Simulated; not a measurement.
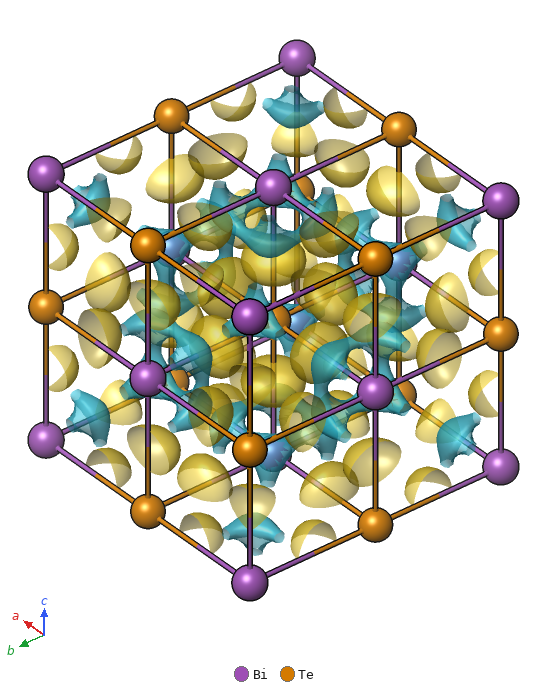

Figure. BiTe. Bonding charge density, ρ(crystal) − Σ ρ(neutral atoms): yellow surfaces at +0.015 and cyan ones at −0.015 e/Å³, in the conventional cell seen at an oblique angle (the regions close to the nuclei are left out). Cores are masked to 0.9 Å (Bi) and 0.9 Å (Te).

Space group Fm-3m.

Theory: DFT PBE, scalar-relativistic, plane waves, PAW.

Core electrons are frozen (PAW), so the fields are smoothed inside the atomic spheres.

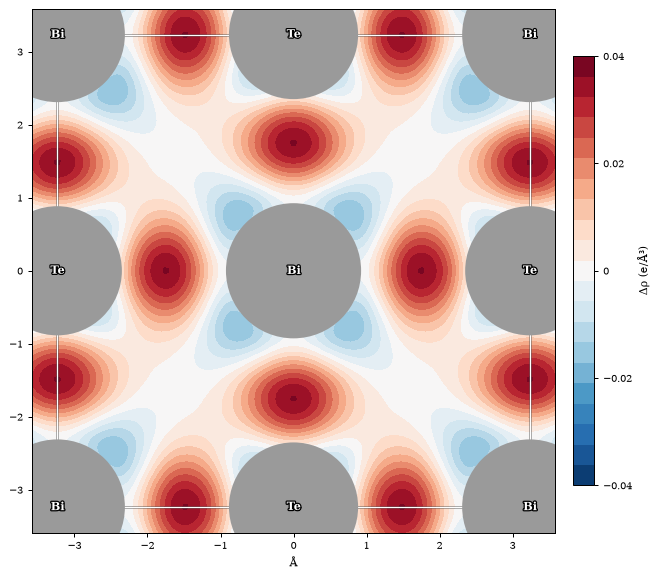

Also shown: a map on the (010) plane of the conventional cell, with grey discs over the atomic cores.

### Describe the bonding charge.

Bi–Te (3.23 Å): Δρ is +0.03 e/Å³ at the midpoint.
- Over the whole cell, outside the masked cores, the largest gain, 0.04 e/Å³, lies 1.5 Å from a tellurium nucleus and 1.7 Å from a bismuth one, and the largest loss, 0.02 e/Å³, lies 1.2 Å from a bismuth nucleus.
- The rearranged charge, half the integral of |Δρ|, is about 0.11 e an atom.
- Bader charges: Bi +0.42 and Te −0.42 e.

Timing: the run behind this (2 atoms in its input) took 10 s (wall time) on one thread of Arm Neoverse V1, with a peak memory of 0.35 GiB. The command was `dft run input.yaml --threads 1 --pin off --max-ram 3072MiB --backend cpu --events-out ev --progress --plain --runs-dir out`. The host was shared, so the time is rough. The program was a development build.
